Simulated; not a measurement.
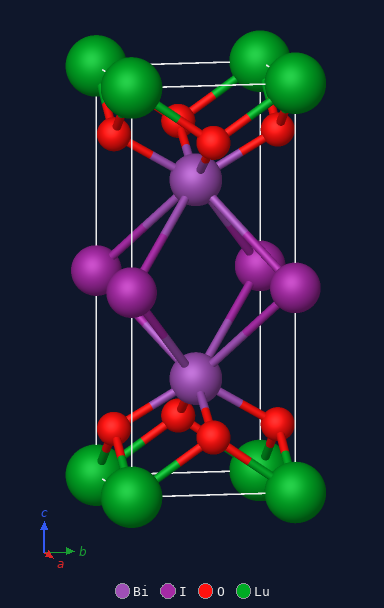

Ball-and-stick representation of a periodic structure, projected slightly off an axis. Thin lines show the conventional unit cell, with boundary atoms drawn in all their periodic places. Cell: a = 3.84 Å, b = 3.84 Å, c = 9.48 Å, α = 90.00°, β = 90.00°, γ = 90.00°.

The structure is a structure as deposited in the Crystallography Open Database, scaled to 97.8 % of the listed volume; no relaxation was done. A calculation with the program used it as input.

What structure is drawn here?

Answer. The solid is LuBi$_{2}$IO$_{4}$. The structure has P4/mmm (No. 123) symmetry and a primitive tetragonal lattice. Content of the cell: 1 Lu, 2 Bi, 1 I, 4 O (Z = 1). Each Bi atom is coordinated by four I and four O (about 3.6 Å to I, 2.2 Å to O). Each I atom has eight Bi in a distorted cubic arrangement at about 3.6 Å around it. Each O atom is coordinated by two Bi and two Lu in a distorted tetrahedral arrangement (about 2.2 Å to Bi, 2.3 Å to Lu). The neighbours of Lu are eight O in a cubic arrangement at about 2.3 Å. The bonds build a three-dimensional framework.

All computed values are from the program, DFT, PAW plane waves, r2SCAN. Settings: E_cut = 500 eV, a 7×7×3 mesh of k-points, Methfessel-Paxton smearing of 0.18 eV, no spin polarisation.

Does it come out as a metal, or with a gap?

Answer. A semiconductor at this level, with a gap of 2.09 eV on the k-mesh.

Give the Bader charge of each element.

Answer. Lu +2.26 e; Bi +1.82 e; I -0.64 e; O -1.32 e.

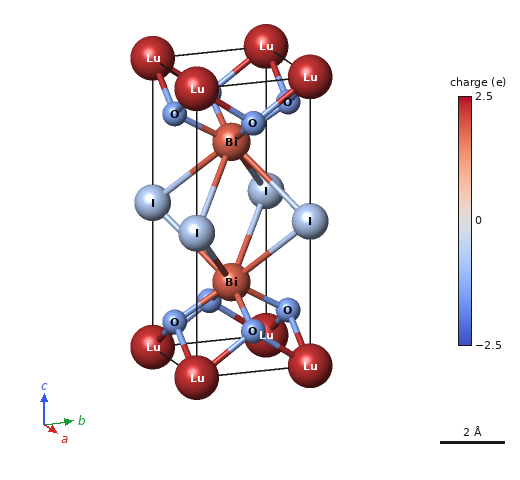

The atoms coloured by those charges. The run's cell of 8 atoms is drawn.

Is this the optimised geometry for these settings?

Answer. No. The largest force is 0.06 eV/Å, on O. The pressure is 3.2 GPa, so the cell would expand.

Time and hardware: the run behind this (8 atoms in its input) took 60 s (wall time) on one thread (processor not recorded). The program was a development build.
